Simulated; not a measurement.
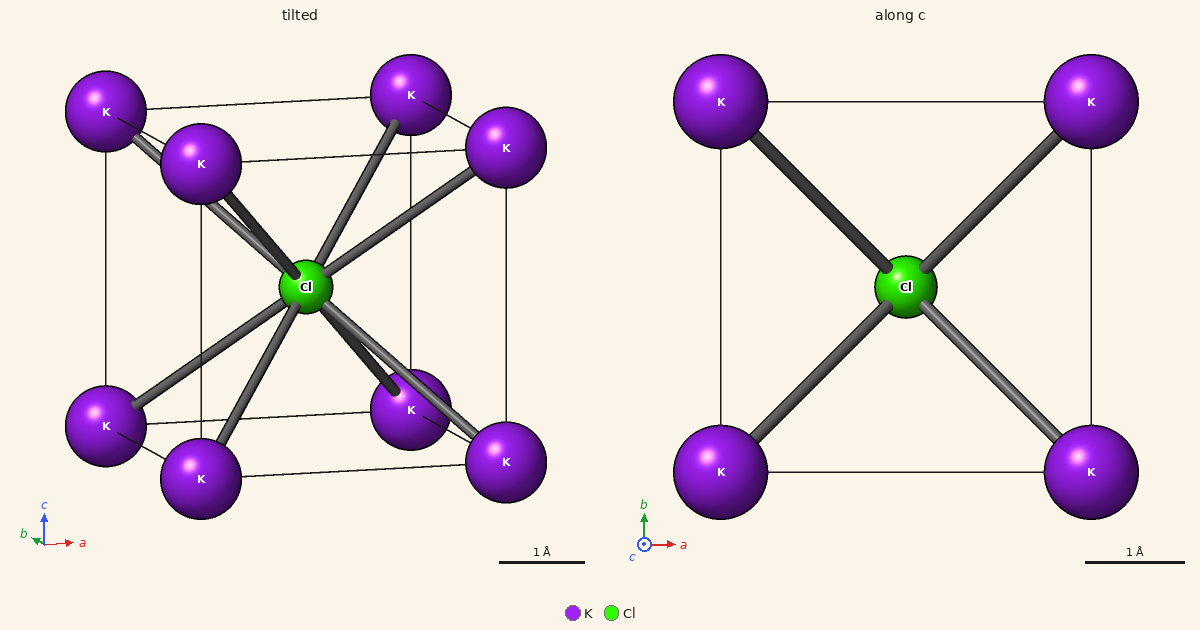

This ball-and-stick model is shown slightly off an axis and along the c axis. The wireframe shows the conventional unit cell.

**What is the chemical formula?**

KCl. The cell holds 1 K, 1 Cl, counting shared atoms by their share.

**Which of the 230 space groups is it?**

Pm-3m (No. 221), with K on 1a and Cl on 1b.

**Describe the environment of the Cl atoms.**

Eight K in a cubic arrangement at about 3.3 Å.

The cell started as a structure as deposited in the Crystallography Open Database. Earlier steps of the study may have refined or changed the cell and positions. A calculation with the program used it as input.

Cost: a run of the calculation behind this (2 atoms in its input) took 18 s of wall time on one NVIDIA H100 GPU, with 2 threads of AMD EPYC 7R13 (Zen 3). The host was shared, and the program was a development build.
